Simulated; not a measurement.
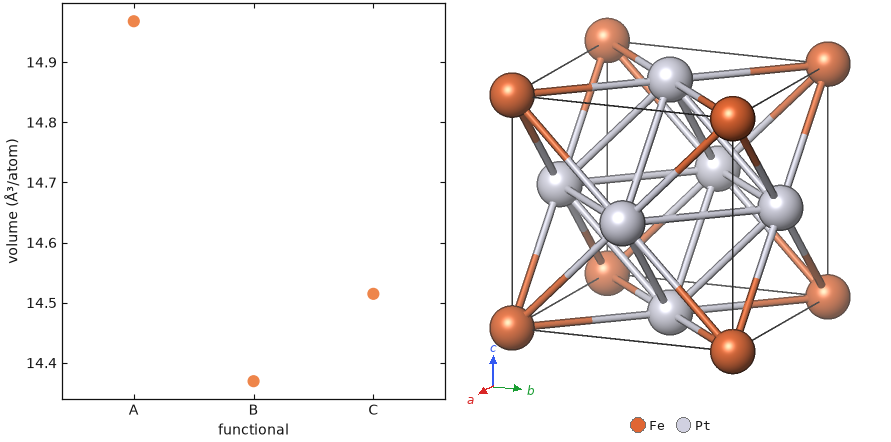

Plotted: volume by functional for FePt₃, space group Pm-3m (No. 221). The labels are replaced by letters. In alphabetical order the cases are: PBE; PBE+D3(BJ); PBEsol. The conventional cell is drawn beside the plot.

Cell as given: a = 3.917 Å, b = 3.917 Å, c = 3.917 Å, α = 90.00°, β = 90.00°, γ = 90.00°; 4 atoms.

Computed with an electronic-structure code: volume and cell lengths of one structure relaxed by several density functionals; plane waves with PAW datasets, Γ-centred k mesh. All runs: collinear spin. The state reached is ferromagnetic.

```json
{"setting": "occupations", "value": "Gaussian"}
{"setting": "smearing width", "value": "0.1 eV"}
```

The space group named is that of the starting cell.

> Which letter stands for which functional?

A: PBE (15.0 Å³/atom); B: PBEsol (14.4 Å³/atom); C: PBE+D3(BJ) (14.5 Å³/atom).

Cost: 3 of the runs behind this (inputs of 4 atoms) took 48 s to 2.1 min of wall time each, on 1 to 2 threads of AMD EPYC 9R45 (Zen 5) or Intel Xeon Platinum 8259CL (Skylake/Cascade Lake). The hosts were shared with other jobs. The program was a development build.
